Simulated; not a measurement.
**Energy of ZrSe$_{2}$ along an even scaling of the cell**

System: ZrSe$_{2}$ (3 atoms in the cell).
Method: DFT PBEsol+D3(BJ), scalar-relativistic, plane waves, PAW, PAW set soft_1, no spin polarisation.

The 5 runs differ only in the geometry, by an even scaling of the cell at fixed fractional positions. The structure derives from an entry of the Crystallography Open Database.

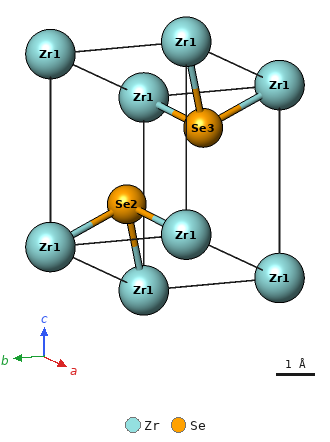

Figure 1. The structure of run 3 (ball-and-stick view of the cell of the calculation, seen at an oblique angle; atoms are numbered from 1 in the order of the input).

**Input of run 3**
```yaml
crystal:
  lattice:
    - [3.7115250971, 0.0, 0.0]
    - [-1.8557625485, 3.2142750209, 0.0]
    - [0.0, 0.0, 5.6842006862]
  atoms:
    - { symbol: Zr, position: [0.0, 0.0, 0.0] }
    - { symbol: Se, position: [0.3333333333, 0.6666666667, 0.2751637935] }
    - { symbol: Se, position: [0.6666666667, 0.3333333333, 0.7248362065] }
basis:
  ecutwfc: 420
kpoints:
  mp_grid: { grid: [15, 15, 8] }
hamiltonian:
  xc: pbesol
  pseudopotentials: { kind: paw, paw: { folder: soft_1 } }
  dispersion: d3bj
scf:
  occupations: { method: gaussian, width: 0.15 }
output:
  forces: true
  stress: true
  eigenvalues: true
```

Command:
```bash
dft run input.yaml --threads 1 --pin off --max-ram 2048MiB --backend cpu --events-out ev --progress --plain --runs-dir out
```

Run 4 differs from it as follows:
```diff
-    - [3.7115250971, 0.0, 0.0]
-    - [-1.8557625485, 3.2142750209, 0.0]
-    - [0.0, 0.0, 5.6842006862]
+    - [3.784310928, 0.0, 0.0]
+    - [-1.892155464, 3.2773093995, 0.0]
+    - [0.0, 0.0, 5.7956721862]
```

**Results, with one run withheld**

```csv
run,volume per atom (Å³),"free energy per atom, from the lowest run given (meV)",pressure (GPa)
1,19.891,123.86,16.04
2,21.248,28.62,6.91
3,22.604,0.00,0.19
4,23.960,?,?
5,25.316,77.22,−8.44
```

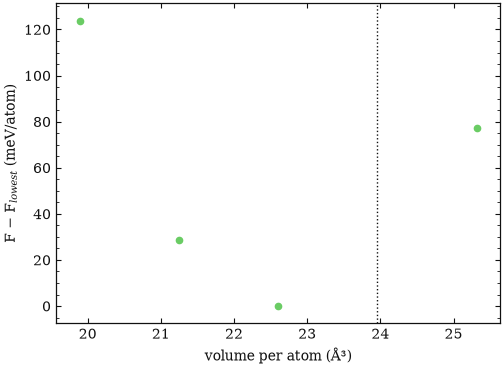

Figure 2. Free energy per atom of the runs given; the dotted line marks run 4.

What should run 4 give?

A quadratic polynomial in V^(−2/3) (the Birch–Murnaghan form), fitted to the 4 runs given, misses them by at most 0.03 meV per atom. With x = V^(−2/3) − 0.12691 Å⁻², it reads F = 3.8154 + 3874 x + 9.697e+05 x² (meV per atom). At run 4 it gives 20.39 meV per atom, and the run itself gives 20.48. The slope of the fit gives a pressure −dF/dV of −4.78 GPa there, and the run prints −4.78 GPa. The fit has its minimum at 22.651 Å³ per atom, where V d²F/dV² gives 95.1 GPa. Cell shape and fractional positions are held, so this is the stiffness under even scaling; the relaxed bulk modulus wasn't computed.

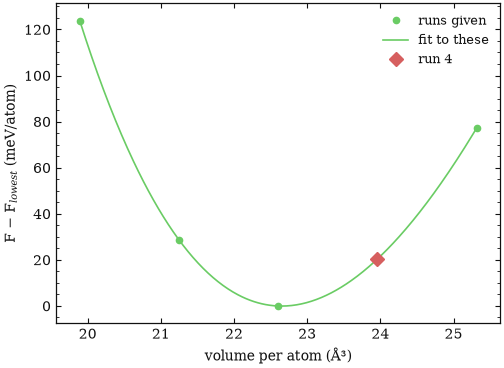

Figure 3. The fit and the withheld run.

**Output, shortened to warnings, some set-up lines, iterations and results (run 4)**
```
Warning: [file] the record states the generating functional pbe (its physics header spells it `PBE`), which answers neither for hamiltonian.xc's functional nor for the pbesol family's — results may be inconsistent (PPs are generated against a specific XC)
Warning: [file] the record states the generating functional pbe (its physics header spells it `PBE`), which answers neither for hamiltonian.xc's functional nor for the pbesol family's — results may be inconsistent (PPs are generated against a specific XC)
Basis set: ecut = 420 eV, 1423 PW (Γ), exchange–correlation on 54×54×80 points (8 copies of the dense FFT grid, shifted against one another)
Symmetry: 12 space group operations
k-points: 192 of 1800
Initial density: superposition of atomic densities (chi_scale 0.1, normalization cell, long waves kept (reshape's long-wave potential 0.04 eV rms))
[...]
SCF iter   1: F=—  HF=-14985.460891 eV  |F-HF|=—  |Δ(HF+E_count)|=         —  Δρ=8.95e-2  dr2=2.25e1  ethr=3.10e-3  ⟨swp⟩=5.7  Hψ=21680  notcnv=0
SCF iter   2: F=—  HF=-14983.584824 eV  |F-HF|=—  |Δ(HF+E_count)|=    1.88e0  Δρ=5.24e-2  dr2=8.62e0  ethr=3.10e-3  ⟨swp⟩=2.4  Hψ=7947  notcnv=0  defer=3
SCF iter   3: F=—  HF=-14982.322467 eV  |F-HF|=—  |Δ(HF+E_count)|=    1.26e0  Δρ=1.15e-2  dr2=4.46e-1  ethr=3.10e-3  ⟨swp⟩=4.0  Hψ=10883  notcnv=0  defer=3
SCF iter   4: F=—  HF=-14982.247900 eV  |F-HF|=—  |Δ(HF+E_count)|=   7.46e-2  Δρ=6.04e-3  dr2=6.81e-2  ethr=1.01e-3  ⟨swp⟩=2.4  Hψ=8800  notcnv=0  defer=60
SCF iter   5: F=—  HF=-14982.233307 eV  |F-HF|=—  |Δ(HF+E_count)|=   1.46e-2  Δρ=2.17e-3  dr2=4.52e-3  ethr=1.55e-4  ⟨swp⟩=2.1  Hψ=6523  notcnv=0  defer=60
SCF iter   6: F=—  HF=-14982.233691 eV  |F-HF|=—  |Δ(HF+E_count)|=   3.84e-4  Δρ=8.61e-4  dr2=7.75e-4  ethr=1.03e-5  ⟨swp⟩=2.0  Hψ=9232  notcnv=0  defer=60
SCF iter   7: F=—  HF=-14982.233868 eV  |F-HF|=—  |Δ(HF+E_count)|=   1.77e-4  Δρ=2.97e-4  dr2=9.28e-5  ethr=1.76e-6  ⟨swp⟩=2.0  Hψ=6704  notcnv=0  defer=60
SCF iter   8: F=—  HF=-14982.233899 eV  |F-HF|=—  |Δ(HF+E_count)|=   3.07e-5  Δρ=1.14e-4  dr2=1.83e-5  ethr=2.11e-7  ⟨swp⟩=2.0  Hψ=5849  notcnv=0  defer=60
SCF iter   9: F=—  HF=-14982.233902 eV  |F-HF|=—  |Δ(HF+E_count)|=   3.10e-6  Δρ=3.61e-5  dr2=7.52e-7  ethr=4.16e-8  ⟨swp⟩=2.0  Hψ=6320  notcnv=0  defer=60
SCF iter  10: F=-14982.233902 eV  HF=-14982.233902 eV  |F-HF|=2.76e-8  |Δ(HF+E_count)|=   1.81e-7  Δρ=9.71e-6  dr2=7.02e-8  ethr=2.27e-10  ⟨swp⟩=7.5  Hψ=24700  notcnv=0
SCF 1 converged in 10 iterations: F = -14982.233902 eV  dr2 = 7.02e-8
SCF converged after 10 iterations
Free energy (F): -14982.233902 eV
Harris-Foulkes:  -14982.233902 eV  (|F-HF|=2.76e-8)
Internal energy: -14982.231243 eV  (E = F + TS)
E sigma→0 (E₀):  -14982.232573 eV
Entropy (-TS):   -0.002659 eV (-0.886 meV/atom)
Fermi energy:    9.660974 eV
--- Per-component energies (eV) ---
  E_band       = -868.852175
  E_kinetic    = 536.502929
  E_local      = -5895.590546  (includes V_loc(G=0)·N_el)
  E_nonlocal   = -630.896241
  E_hartree    = 2979.092491
  E_xc         = -323.096261
  E_vxc        = -363.407588  (∫ρ·V_xc dr)
  E_paw        = -7082.110170  (= ΣΔE_a)
  E_vpaw       = -473.646603  (= ΣTr[D̂ρ^β])
  E_aug_tail   = -0.000777  (compensation charges beyond the density's cutoff)
  E_ewald      = -4567.148502
  E_disp       = -1.166791  (pairwise vdW)
  E_core_change = 2.182625  (= ΣΔE_core)
  E_smearing   = -0.002659  (= −TS)
  E_closure    = 0.000000  (closes the sum)
  Σ components = -14982.233902   (vs F -14982.233902, Δ=0.00e0)
--- Forces (eV/Å), atoms counted from 1 ---
  atom   1  Zr     0.00000000     0.00000000     0.00000000
  atom   2  Se     0.00000000    -0.00000000    -0.46661372
  atom   3  Se     0.00000000     0.00000000     0.46661372
  max |Σ_I F_I| component: 0.00e0 eV/Å
--- Stress (GPa, compression-positive) ---
       -5.762312       0.000000       0.000000
        0.000000      -5.762312      -0.000000
        0.000000      -0.000000      -2.810181
  P = ⅓ Tr σ = -4.7783 GPa (-47.783 kbar)
```

Warnings of the run: the PAW datasets were made with another functional.

Time and hardware: 5 timed runs behind this (PBEsol+D3(BJ) single point; inputs of 3 atoms) needed 20 to 22 s of wall time each (median 21 s), on one thread of Arm Neoverse V1. The hosts were shared with other jobs. The program was a development build.
